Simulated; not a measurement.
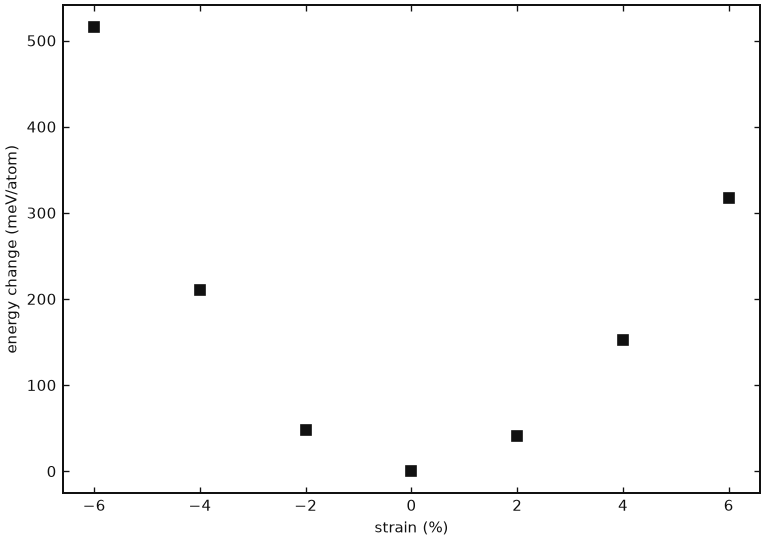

Plotted: energy change against strain.

How it was computed, with an electronic-structure code: energy, stress and cell of a relaxed crystal along a series of strains, atoms and what the cell freedom names relaxed within the symmetry; stress is positive in compression; plane waves with PAW datasets, Γ-centred k mesh; energies extrapolated to zero smearing. Level: PBEsol, no spin polarisation.

For which of these solids was it computed?
A. Ti, P6_3/mmc (No. 194), 16.7 Å³/atom, strain kind clamped c
B. Rh, P6_3/mmc (No. 194), 13.6 Å³/atom, strain kind isotropic
C. Al₂InN₃, Cmc2_1 (No. 36), 11.9 Å³/atom, strain kind clamped c

Answer. B, Rh: energy change from 0 meV/atom to 516 meV/atom. The others give: Al₂InN₃, energy change from 0.00 meV/atom to 19.06 meV/atom; Ti, energy change from 0.00 meV/atom to 9.66 meV/atom.

For Rh, limits of the calculation: far from the equilibrium volume; given cell holds a small stress on this mesh.

Time and hardware: 19 timed runs behind this (inputs of 2 to 12 atoms) took 3.3 to 80 s of wall time each (median 6.7 s), on 1 to 2 threads of various AMD EPYC, Arm Neoverse and Intel Xeon processors. The hosts were shared, so the times are rough. The program was a development build.
